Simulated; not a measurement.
## Geometry relaxation of Al₈In₇SnSb₁₆ (charge +1) (part 3 of 3)

Al₈In₇SnSb₁₆ (defect cell, 32 atoms in the cell, total charge +1); DFT PBE, scalar-relativistic, plane waves, PAW, no spin polarisation; cutoff 420 eV, 2×2×2 k-mesh, Gaussian smearing of 0.02 eV. The structure derives from a Materials Project entry. It belongs to a series of runs on one base structure; here: Sn on a In site (c), charge +1, atoms relaxed at the host's cell.

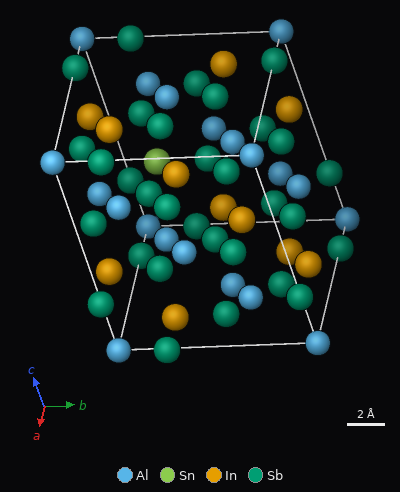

Figure 1. The geometry at step 2 of the log (spheres-only view of the cell of the calculation, seen at an oblique angle).

### Output, continued
```
  k-point 3: bands = ["-22.2991", "-22.2988", "-22.2988", "-22.2988", "-22.2741", "-22.2737", "-22.2729", "-22.2729", "-22.2657", "-22.2653", "-22.2653", "-22.2648", "-22.2117", "-22.2116", "-22.2115", "-22.2115", "-22.2114", "-22.2114", "-22.2113", "-22.2113", "-22.0184", "-22.0184", "-22.0183", "-22.0183", "-22.0181", "-22.0176", "-22.0172", "-22.0171", "-22.0171", "-22.0168", "-22.0168", "-22.0163", "-22.0134", "-22.0133", "-22.0126", "-22.0125", "-22.0122", "-22.0122", "-22.0121", "-22.0117",
      "-22.0116", "-22.0116", "-22.0107", "-22.0107", "-22.0045", "-22.0042", "-22.0038", "-22.0038", "-22.0029", "-22.0029", "-22.0029", "-22.0021", "-22.0020", "-22.0017", "-22.0017", "-22.0015", "-21.9943", "-21.9943", "-21.9943", "-21.9941", "-21.9941", "-21.9938", "-21.9937", "-21.9937", "-21.9936", "-21.9935", "-21.9934", "-21.9934", "-21.9933", "-21.9931", "-21.9931", "-21.9931", "-21.9928", "-21.9928", "-21.9927", "-21.9926", "-21.9917", "-21.9917", "-21.9916", "-21.9916",
      "-15.3205", "-15.3155", "-15.3155", "-15.2991", "-15.2883", "-8.0823", "-8.0729", "-8.0729", "-8.0713", "-8.0693", "-8.0693", "-8.0660", "-8.0649", "-8.0649", "-8.0607", "-8.0566", "-8.0565", "-8.0325", "-8.0325", "-8.0320", "-8.0244", "-8.0244", "-8.0232", "-8.0198", "-8.0198", "-8.0074", "-7.9951", "-7.9921", "-7.9921", "-7.9916", "-7.9852", "-7.9847", "-7.9847", "-7.9818", "-7.9776", "-7.9757", "-7.9687", "-7.9659", "-7.9640", "-7.9592",
      "-3.8100", "-3.5275", "-3.4778", "-3.4778", "-3.4186", "-3.3852", "-2.9545", "-2.9378", "-2.8713", "-2.8713", "-2.3816", "-2.3761", "-2.3761", "-2.2755", "-2.2755", "-2.2719", "-0.3703", "0.8760", "0.9106", "0.9283", "0.9283", "0.9456", "0.9503", "0.9554", "1.1302", "1.1302", "2.4218", "2.7547", "2.8341", "2.8341", "2.8591", "3.1084", "3.3364", "3.4052", "3.4052", "3.5835", "3.6119", "3.6241", "3.6544", "3.7015",
      "3.7015", "3.7060", "3.7541", "3.7541", "4.6880", "4.6880", "4.7704", "4.8662", "4.8662", "4.9660", "4.9660", "4.9915", "5.0052", "5.0712", "5.0782", "5.1026", "5.2085", "5.2085", "5.3501", "5.3501", "5.3638", "5.4232", "5.6348", "5.6348", "6.5817", "6.9260", "7.2179", "7.2179", "7.6870", "7.8724", "7.8724", "7.8779", "7.9705", "7.9731", "8.6752", "8.8077", "8.8077", "8.8499", "8.9037", "9.1639",
      "9.6324", "9.6324", "9.7680", "9.8798", "9.8798", "10.0008", "10.0686", "10.0872", "10.0978", "10.1045", "10.1045", "10.1582", "10.1702", "10.1719", "10.1764", "10.1764", "10.3007", "10.3021", "10.3021", "10.3888", "10.3888"]
--- Relaxed structure (3 steps of the walk, 2 accepted, 0 SCFs on fresh bases) ---
  F+E_penalty+E_count = -153271.53581380 eV   max|allowed force component| = 9.134e-3 eV/Å
  atoms:
    - { symbol: Al, position: [-0.002917047946767439, 0.24964062643033774, 0.7475615466162902] }
    - { symbol: Al, position: [0.49792092018595246, 0.9974423256228947, 0.5003593735696622] }
    - { symbol: Al, position: [-0.002917047946767439, 0.4975615466162902, 0.4996406264303377] }
    - { symbol: Al, position: [0.002079079814047431, 0.0024384533837096822, 0.9995214054369421] }
    - { symbol: Al, position: [0.5029170479467675, 0.7504785945630579, 0.7525576743771052] }
    - { symbol: Al, position: [0.49792092018595246, 0.25035937356966226, 0.24744232562289475] }
    - { symbol: Al, position: [0.002079079814047431, 0.749521405436942, 0.2524384533837095] }
    - { symbol: Al, position: [0.5029170479467675, 0.5025576743771052, 1.0004785945630577] }
    - { symbol: Sn, position: [0.25, 0.24999999999999997, 0.5] }
    - { symbol: In, position: [0.7475716626887147, 0.0013879664537555791, 0.25138796645375566] }
    - { symbol: In, position: [0.25, 0.4986120335462443, 0.24618369623495898] }
    - { symbol: In, position: [0.25, -0.003816303765040968, 0.7486120335462443] }
    - { symbol: In, position: [0.7499999999999999, 0.7499999999999999, 0.49999999999999994] }
    - { symbol: In, position: [0.7499999999999999, 0.25, 0.0] }
    - { symbol: In, position: [0.25, 0.7499999999999999, 0.0] }
    - { symbol: In, position: [0.7524283373112852, 0.5038163037650409, 0.7538163037650409] }
    - { symbol: Sb, position: [0.25, 0.5101291785813932, 0.5074023965652739] }
    - { symbol: Sb, position: [0.7482676391214957, 0.2586700733205269, 0.25827989776180055] }
    - { symbol: Sb, position: [0.25, 0.7582355364215421, 0.2586448473085486] }
    - { symbol: Sb, position: [0.25, 0.25740239656527386, 0.7601291785813932] }
    - { symbol: Sb, position: [0.7482676391214957, 0.00827989776180052, 0.5086700733205268] }
    - { symbol: Sb, position: [0.7517323608785041, 0.5100122586403046, 0.010402434199031113] }
    - { symbol: Sb, position: [0.25, 0.008644847308548545, 0.008235536421542025] }
    - { symbol: Sb, position: [0.7517323608785041, 0.760402434199031, 0.7600122586403045] }
    - { symbol: Sb, position: [-0.0027267820161193126, 0.9898708214186066, 0.23987082141860672] }
    - { symbol: Sb, position: [0.5004093108870066, 0.7417644635784579, 0.991764463578458] }
    - { symbol: Sb, position: [-0.0003901755587263805, 0.241329926679473, 0.9895975658009688] }
    - { symbol: Sb, position: [-0.0003901755587263805, 0.7395975658009688, 0.491329926679473] }
    - { symbol: Sb, position: [0.5003901755587263, 0.4917201022381994, 0.2399877413596953] }
    - { symbol: Sb, position: [0.5003901755587263, 0.9899877413596953, 0.7417201022381995] }
    - { symbol: Sb, position: [-0.0004093108870065275, 0.4913551526914514, 0.7413551526914515] }
    - { symbol: Sb, position: [0.5027267820161192, 0.242597603434726, 0.49259760343472603] }
```

### Trajectory as extended XYZ (Å, eV, eV/Å), 3 frames, from step=1 to step=3
```
32
Lattice="0.0000 9.0766 6.4307 9.0766 0.0000 -6.4307 -9.0766 0.0000 -6.4307" Properties=species:S:1:pos:R:3:forces:R:3 step=1 energy=-153271.51964
Al   -4.5235   -0.0241   -6.4359    0.0235  -0.0382  -0.0141
Al    4.5142    4.5235   -6.4256   -0.0382  -0.0235   0.0141
Al   -0.0148   -0.0241   -6.4359   -0.0235  -0.0382  -0.0141
Al   -9.0525    0.0148   -6.4256    0.0382   0.0235   0.0141
Al   -0.0148    4.5625   -6.4359   -0.0235   0.0382  -0.0141
Al    0.0241    4.5235    0.0052    0.0382  -0.0235   0.0141
Al    4.5142    0.0148   -6.4256   -0.0382   0.0235   0.0141
Al   -4.5235    4.5625   -6.4359    0.0235   0.0382  -0.0141
Sn   -2.2692    2.2692   -3.2154    0.0000   0.0000   0.0000
In   -2.2692    6.7911    3.1861    0.0000  -0.0209  -0.0270
In    2.2856    2.2692   -3.1861    0.0209   0.0000   0.0270
In   -6.8239    2.2692   -3.1861   -0.0209   0.0000   0.0270
In    2.2692    6.8075   -3.2154    0.0000   0.0000   0.0000
In    2.2692    6.8075    3.2154    0.0000   0.0000   0.0000
In    6.8075    2.2692   -3.2154    0.0000   0.0000   0.0000
In   -2.2692    6.8239   -3.2446    0.0000   0.0209  -0.0270
Sb    0.0357    2.2692   -4.9608   -0.0985   0.0000   0.1781
Sb    0.0038    6.7949    1.4791   -0.0079   0.0206   0.0903
Sb    4.5336    2.2692   -4.9374    0.0092   0.0000   0.0581
Sb   -4.5740    2.2692   -4.9608    0.0985   0.0000   0.1781
Sb   -4.5421    6.7949    1.4791    0.0079   0.0206   0.0903
Sb    4.5345    6.8201    1.4791    0.0079  -0.0206   0.0903
Sb    0.0047    2.2692    1.4933   -0.0092   0.0000   0.0581
Sb    0.0038    6.8201   -4.9516   -0.0079  -0.0206   0.0903
Sb    6.8075   -0.0357   -7.9006    0.0000   0.0985  -0.1781
Sb   -2.2692    4.5430   -7.9241    0.0000  -0.0092  -0.0581
Sb   -6.7949   -0.0038   -7.9098   -0.0206   0.0079  -0.0903
Sb    2.2565   -0.0038   -7.9098    0.0206   0.0079  -0.0903
Sb    2.2818    4.5421   -1.4791   -0.0206  -0.0079  -0.0903
Sb    2.2565    4.5421   -7.9098    0.0206  -0.0079  -0.0903
Sb   -2.2692   -0.0047   -7.9241    0.0000   0.0092  -0.0581
Sb   -2.2692    4.5740   -1.4699    0.0000  -0.0985  -0.1781
32
Lattice="0.0000 9.0766 6.4307 9.0766 0.0000 -6.4307 -9.0766 0.0000 -6.4307" Properties=species:S:1:pos:R:3:forces:R:3 step=2 energy=-153271.50369 accepted=F
Al   -4.5169   -0.0259   -6.4278   -0.0208   0.0201   0.0104
Al    4.5124    4.5169   -6.4336    0.0201   0.0208  -0.0104
Al   -0.0215   -0.0259   -6.4278    0.0208   0.0201   0.0104
Al   -9.0508    0.0215   -6.4336   -0.0201  -0.0208  -0.0104
Al   -0.0215    4.5642   -6.4278    0.0208  -0.0201   0.0104
Al    0.0259    4.5169   -0.0029   -0.0201   0.0208  -0.0104
Al    4.5124    0.0215   -6.4336    0.0201  -0.0208  -0.0104
Al   -4.5169    4.5642   -6.4278   -0.0208  -0.0201   0.0104
Sn   -2.2692    2.2692   -3.2154    0.0000   0.0000   0.0000
In   -2.2692    6.7811    3.1799    0.0000   0.0164   0.0347
In    2.2955    2.2692   -3.1799   -0.0164   0.0000  -0.0347
In   -6.8338    2.2692   -3.1799    0.0164   0.0000  -0.0347
In    2.2692    6.8075   -3.2154    0.0000   0.0000   0.0000
In    2.2692    6.8075    3.2154    0.0000   0.0000   0.0000
In    6.8075    2.2692   -3.2154    0.0000   0.0000   0.0000
In   -2.2692    6.8338   -3.2508    0.0000  -0.0164   0.0347
Sb    0.0064    2.2692   -4.9016    0.1503   0.0000  -0.2417
Sb    0.0027    6.7920    1.5023    0.0069  -0.0250  -0.1466
Sb    4.5387    2.2692   -4.9221   -0.0318   0.0000  -0.1018
Sb   -4.5447    2.2692   -4.9016   -0.1503   0.0000  -0.2417
Sb   -4.5410    6.7920    1.5023   -0.0069  -0.0250  -0.1466
Sb    4.5356    6.8230    1.5023   -0.0069   0.0250  -0.1466
Sb   -0.0004    2.2692    1.5087    0.0318   0.0000  -0.1018
Sb    0.0027    6.8230   -4.9284    0.0069   0.0250  -0.1466
Sb    6.8075   -0.0064   -7.9599    0.0000  -0.1503   0.2417
Sb   -2.2692    4.5380   -7.9394    0.0000   0.0318   0.1018
Sb   -6.7920   -0.0027   -7.9330    0.0250  -0.0069   0.1466
Sb    2.2537   -0.0027   -7.9330   -0.0250  -0.0069   0.1466
Sb    2.2846    4.5410   -1.5023    0.0250   0.0069   0.1466
Sb    2.2537    4.5410   -7.9330   -0.0250   0.0069   0.1466
Sb   -2.2692    0.0004   -7.9394    0.0000  -0.0318   0.1018
Sb   -2.2692    4.5447   -1.5291    0.0000   0.1503   0.2417
32
Lattice="0.0000 9.0766 6.4307 9.0766 0.0000 -6.4307 -9.0766 0.0000 -6.4307" Properties=species:S:1:pos:R:3:forces:R:3 step=3 energy=-153271.53581
Al   -4.5194   -0.0265   -6.4315    0.0014  -0.0050  -0.0017
Al    4.5118    4.5194   -6.4299   -0.0050  -0.0014   0.0017
Al   -0.0189   -0.0265   -6.4315   -0.0014  -0.0050  -0.0017
Al   -9.0502    0.0189   -6.4299    0.0050   0.0014   0.0017
Al   -0.0189    4.5648   -6.4315   -0.0014   0.0050  -0.0017
Al    0.0265    4.5194    0.0008    0.0050  -0.0014   0.0017
Al    4.5118    0.0189   -6.4299   -0.0050   0.0014   0.0017
Al   -4.5194    4.5648   -6.4315    0.0014   0.0050  -0.0017
Sn   -2.2692    2.2692   -3.2154    0.0000   0.0000   0.0000
In   -2.2692    6.7854    3.1819    0.0000   0.0001  -0.0003
In    2.2912    2.2692   -3.1819   -0.0001   0.0000   0.0003
In   -6.8295    2.2692   -3.1819    0.0001   0.0000   0.0003
In    2.2692    6.8075   -3.2154    0.0000   0.0000   0.0000
In    2.2692    6.8075    3.2154    0.0000   0.0000   0.0000
In    6.8075    2.2692   -3.2154    0.0000   0.0000   0.0000
In   -2.2692    6.8295   -3.2488    0.0000  -0.0001  -0.0003
Sb    0.0248    2.2692   -4.9358   -0.0072   0.0000   0.0091
Sb    0.0035    6.7918    1.4875   -0.0001   0.0024  -0.0002
Sb    4.5346    2.2692   -4.9316    0.0015   0.0000  -0.0025
Sb   -4.5631    2.2692   -4.9358    0.0072   0.0000   0.0091
Sb   -4.5419    6.7918    1.4875    0.0001   0.0024  -0.0002
Sb    4.5348    6.8232    1.4875    0.0001  -0.0024  -0.0002
Sb    0.0037    2.2692    1.4991   -0.0015   0.0000  -0.0025
Sb    0.0035    6.8232   -4.9432   -0.0001  -0.0024  -0.0002
Sb    6.8075   -0.0248   -7.9256    0.0000   0.0072  -0.0091
Sb   -2.2692    4.5420   -7.9298    0.0000  -0.0015   0.0025
Sb   -6.7918   -0.0035   -7.9182   -0.0024   0.0001   0.0002
Sb    2.2534   -0.0035   -7.9182    0.0024   0.0001   0.0002
Sb    2.2849    4.5419   -1.4875   -0.0024  -0.0001   0.0002
Sb    2.2534    4.5419   -7.9182    0.0024  -0.0001   0.0002
Sb   -2.2692   -0.0037   -7.9298    0.0000   0.0015   0.0025
Sb   -2.2692    4.5631   -1.4949    0.0000  -0.0072  -0.0091
```

The PBE relaxation behind this (32 atoms in its input) took 28 s on 4 threads of Intel Xeon 6975P-C (Granite Rapids), with a peak memory of 4.3 GiB. Command: `dft run input.yaml --threads 4 --pin off --max-ram 8192MiB --backend cpu --events-out ev --progress --plain --runs-dir out`. The machine was shared, so the time is rough. The program was a development build.
